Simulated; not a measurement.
Structure data:

```
Si
1.0
     3.62929    0.00000    0.00000
    -1.81465    3.14306    0.00000
     0.00000    0.00000    6.03066
Si
4
Direct
  0.33333 0.66667 0.06383
  0.66667 0.33333 0.56383
  0.33333 0.66667 0.43617
  0.66667 0.33333 0.93617
```

Question: What does this file describe?

Answer: The element is silicon. Space group: P6_3/mmc (No. 194). Lattice: primitive hexagonal. The structure type is hexagonal diamond (lonsdaleite type). The cell holds four atoms. Si is linked to four Si in a tetrahedral arrangement at 2.23 to 2.25 Å. The bonds build a three-dimensional framework.

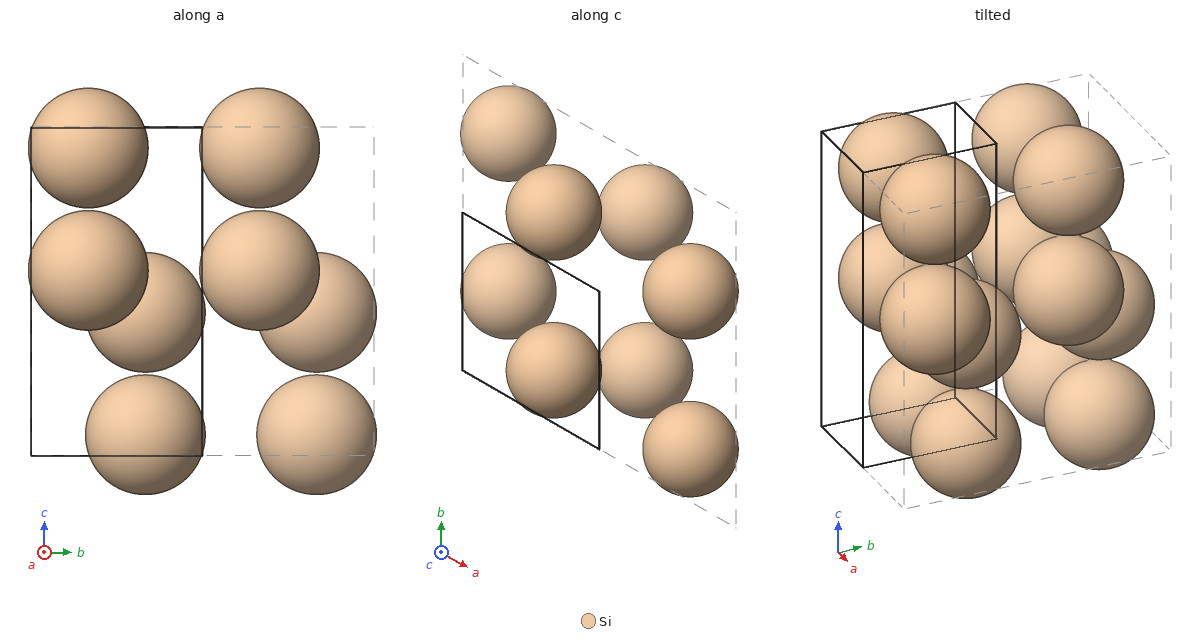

The figure gives a space-filling picture of the atoms, viewed along the a axis, along the c axis and slightly off an axis. One conventional unit cell is drawn solid; the view covers 2×2×1 cells. Colours: silicon light orange.

The structure was taken from a structure listed in the Materials Project. The cell was then strained or its atoms displaced on purpose. It was the input of a calculation with the program.

Timing: the PBE phonon run behind this took 64 s of wall time on one thread of Intel Xeon Platinum 8259CL (Skylake/Cascade Lake), with a peak memory of 1.2 GiB. The host was shared with other jobs. The program was a development build.
